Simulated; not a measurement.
System: SiO₂.

The calculation's input:

```
crystal:
  lattice:
    - [7.1546605727, -9.412496184, 0.0]
    - [7.1546605727, 9.412496184, 0.0]
    - [0.0, 0.0, 7.53229033]
  atoms:
    - { symbol: Si, position: [0.88345693, 0.71881328, 0.70640505] }
    - { symbol: Si, position: [0.88345693, 0.71881328, 0.29359495] }
    - { symbol: Si, position: [0.14917966, 0.85082034, 0.70542809] }
    - { symbol: Si, position: [0.71881328, 0.88345693, 0.70640505] }
    - { symbol: Si, position: [0.73115169, 0.26884831, 0.0] }
    - { symbol: Si, position: [0.26884831, 0.73115169, 0.0] }
    - { symbol: Si, position: [0.71881328, 0.88345693, 0.29359495] }
    - { symbol: Si, position: [0.47086816, 0.12515329, 0.0] }
    - { symbol: Si, position: [0.28118672, 0.11654307, 0.70640505] }
    - { symbol: Si, position: [0.85082034, 0.14917966, 0.29457191] }
    - { symbol: Si, position: [0.11654307, 0.28118672, 0.70640505] }
    - { symbol: Si, position: [0.52913184, 0.87484671, 0.0] }
    - { symbol: Si, position: [0.85082034, 0.14917966, 0.70542809] }
    - { symbol: Si, position: [0.11654307, 0.28118672, 0.29359495] }
    - { symbol: Si, position: [0.12515329, 0.47086816, 0.0] }
    - { symbol: Si, position: [0.87484671, 0.52913184, 0.0] }
    - { symbol: Si, position: [0.28118672, 0.11654307, 0.29359495] }
    - { symbol: Si, position: [0.14917966, 0.85082034, 0.29457191] }
    - { symbol: O, position: [0.98932538, 0.19272925, 0.74769542] }
    - { symbol: O, position: [0.78409946, 0.78409946, 0.75399111] }
    - { symbol: O, position: [0.1369152, 0.39764642, 0.17565092] }
    - { symbol: O, position: [0.8630848, 0.60235358, 0.82434908] }
    - { symbol: O, position: [0.01067462, 0.80727075, 0.74769542] }
    - { symbol: O, position: [0.12467932, 0.31866358, 0.5] }
    - { symbol: O, position: [0.01067462, 0.80727075, 0.25230458] }
    - { symbol: O, position: [0.60235358, 0.8630848, 0.17565092] }
    - { symbol: O, position: [0.78037957, 0.21962043, 0.82506878] }
    - { symbol: O, position: [0.8630848, 0.60235358, 0.17565092] }
    - { symbol: O, position: [0.68133642, 0.87532068, 0.5] }
    - { symbol: O, position: [0.17345124, 0.82654876, 0.5] }
    - { symbol: O, position: [0.78409946, 0.78409946, 0.24600889] }
    - { symbol: O, position: [0.87532068, 0.68133642, 0.5] }
    - { symbol: O, position: [0.98932538, 0.19272925, 0.25230458] }
    - { symbol: O, position: [0.19272925, 0.98932538, 0.74769542] }
    - { symbol: O, position: [0.22883708, 0.59039246, 0.0] }
    - { symbol: O, position: [0.80727075, 0.01067462, 0.25230458] }
    - { symbol: O, position: [0.82654876, 0.17345124, 0.5] }
    - { symbol: O, position: [0.21962043, 0.78037957, 0.17493122] }
    - { symbol: O, position: [0.5, 0.0, 0.0] }
    - { symbol: O, position: [0.31866358, 0.12467932, 0.5] }
    - { symbol: O, position: [0.60235358, 0.8630848, 0.82434908] }
    - { symbol: O, position: [0.59039246, 0.22883708, 0.0] }
    - { symbol: O, position: [0.78037957, 0.21962043, 0.17493122] }
    - { symbol: O, position: [0.21962043, 0.78037957, 0.82506878] }
    - { symbol: O, position: [0.40960754, 0.77116292, 0.0] }
    - { symbol: O, position: [0.21590054, 0.21590054, 0.24600889] }
    - { symbol: O, position: [0.39764642, 0.1369152, 0.82434908] }
    - { symbol: O, position: [0.21590054, 0.21590054, 0.75399111] }
    - { symbol: O, position: [0.0, 0.5, 0.0] }
    - { symbol: O, position: [0.19272925, 0.98932538, 0.25230458] }
    - { symbol: O, position: [0.77116292, 0.40960754, 0.0] }
    - { symbol: O, position: [0.1369152, 0.39764642, 0.82434908] }
    - { symbol: O, position: [0.39764642, 0.1369152, 0.17565092] }
    - { symbol: O, position: [0.80727075, 0.01067462, 0.74769542] }
kpoints:
  mp_grid: { grid: [2, 2, 3] }
scf:
  occupations: { method: fermi_dirac, width: 0.02 }
hamiltonian:
  xc: pbe
  pseudopotentials: { kind: paw }
output:
  forces: true
  stress: true
  populations: true
  efg: { quadrupole_moments_barn: { O: -0.02558 }, contact_densities: true }
  write_density: true
  write_potential: true
  elf: true
  volumetric_format: npy
```

Launched as:

```sh
dft run input.yaml --threads 1 --pin off --max-ram 3072MiB --backend cpu --events-out ev --progress --plain --runs-dir out
```

Space group Cmmm; a cell that goes back to a database of computed crystals (as listed there, or changed since), not necessarily the ambient phase; not relaxed (largest force 0.3 eV/Å); computed pressure about 3 GPa in this cell.

The calculation used DFT, PBE, plane-wave PAW, default files, scalar-relativistic.

What will maps of the valence pseudo-density and electron localisation function show?

Si–O (1.61 Å): ρ is about 1.3 e/Å³ halfway; the ELF peaks at about 0.85 between the atoms, as expected for a shared but strongly polarised pair.

Does the calculation make it a metal, or give it a gap?

It is gapped, with a Kohn–Sham gap of 5.7 eV on the k-point mesh (the band edges may lie off the mesh, which would make the gap smaller).

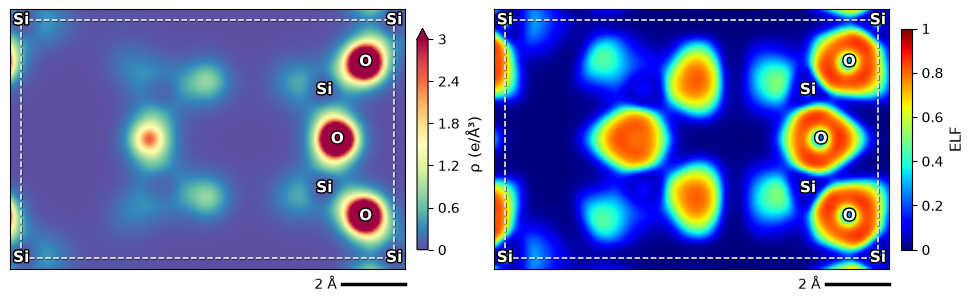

Computed valence pseudo-density and electron localisation function on the (010) plane of the calculation cell, in this order. Atoms just off the plane (Si, 0.3 Å away and O, 0.6 Å away) can leave unmarked features too.

The density is the valence pseudo-density of a PAW calculation; it isn't the true density close to the nuclei.

Cost: the run behind this (54 atoms in its input) needed 2.6 min of wall time on one thread of Intel Xeon Platinum 8488C (Sapphire Rapids). The host was shared, and the program was a development build.
